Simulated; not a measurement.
Consider LuAs.

Space group Fm-3m. No gap opens at this level; semilocal functionals can close small gaps. The cell comes from a database of computed structures, not from a measurement.

```yaml
crystal:
  lattice:
    - [5.67638, 0.00000, 0.00000]
    - [0.00000, 5.67638, 0.00000]
    - [0.00000, 0.00000, 5.67638]
  atoms:
    - { symbol: Lu, position: [0.50000, 0.00000, 0.00000] }
    - { symbol: Lu, position: [0.00000, 0.50000, 0.00000] }
    - { symbol: Lu, position: [0.00000, 0.00000, 0.50000] }
    - { symbol: Lu, position: [0.50000, 0.50000, 0.50000] }
    - { symbol: As, position: [0.00000, 0.00000, 0.00000] }
    - { symbol: As, position: [0.50000, 0.50000, 0.00000] }
    - { symbol: As, position: [0.50000, 0.00000, 0.50000] }
    - { symbol: As, position: [0.00000, 0.50000, 0.50000] }
```

Theory: DFT PBE, scalar-relativistic, plane waves, PAW.

**What makes up the frontier states of this crystal?**

The calculation finds no gap at the Fermi level. The states at the Fermi level: Lu 5d (55 %) and As 4p (45 %) by Löwdin projection on a minimal orbital set; in space As about 70 % and Lu about 30 %. The two measures disagree here: the projection uses a minimal set of atomic orbitals, while the spatial cells share out diffuse density by volume.

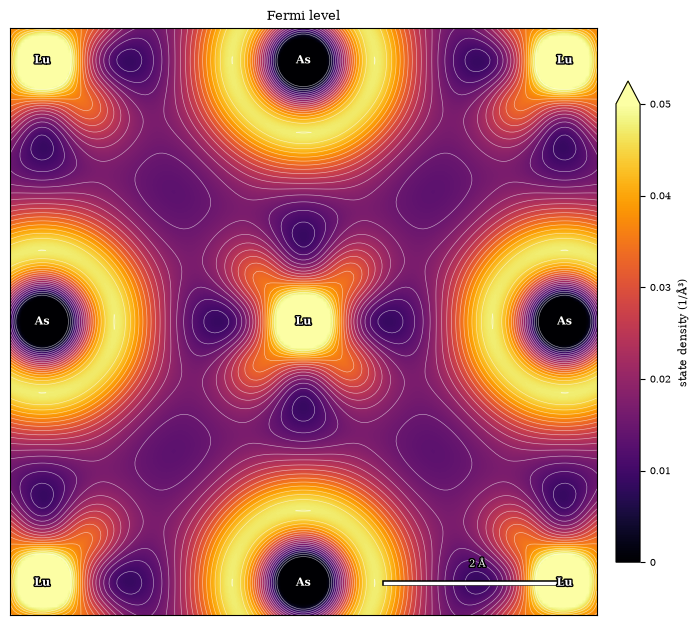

Computed densities of these states (window −0.25 to +0.25 eV about the Fermi level) on the (001) plane of the conventional cell.

The plotted fields are those of the smooth pseudo-waves, so they aren't physical inside the PAW spheres.

Run times: of two timed runs behind this (inputs of 2 atoms), the shorter took 4.4 s of wall time and the longer 15 s, on one thread of Arm Neoverse V1. Launch command: `dft run input.yaml --threads 1 --pin off --max-ram 2560MiB --backend cpu --events-out ev --progress --plain --runs-dir out`. The hosts were shared, and the program was a development build.
